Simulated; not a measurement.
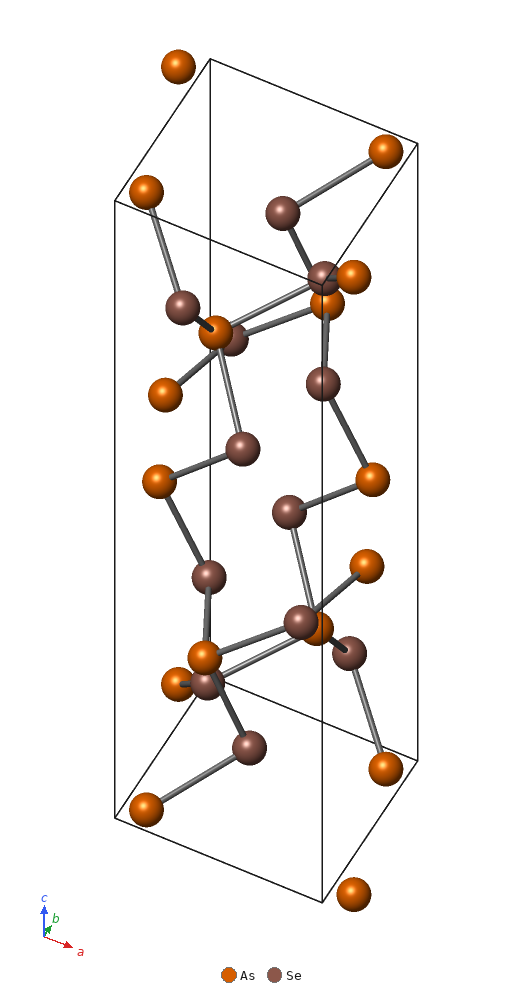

This ball-and-stick model is shown slightly off an axis. The frame is the conventional unit cell; atoms at its boundary are shown with their periodic copies.

Bonding distances used: As–Se up to 2.77 Å (cut-off distances).

The composition is As2Se3.

**What surrounds each As atom?**

Each As has three Se in a trigonal pyramidal arrangement.

**What does the coordination shell of Se look like?**

Each Se has two As in a bent arrangement.

**Describe the connectivity.**

The contacts within bonding distance build As2Se3 layers parallel to (010).

The structure was taken from a structure listed in the Materials Project. The structure drawn was relaxed with the program, DFT PBE, scalar-relativistic, plane waves, PAW.

Time and hardware: the PBE cell relaxation behind this (20 atoms in its input) took 64 s of wall time on 4 threads of AMD EPYC 9R45 (Zen 5), with a peak memory of 4.4 GiB. The host was shared, so the time is rough. The program was a development build.
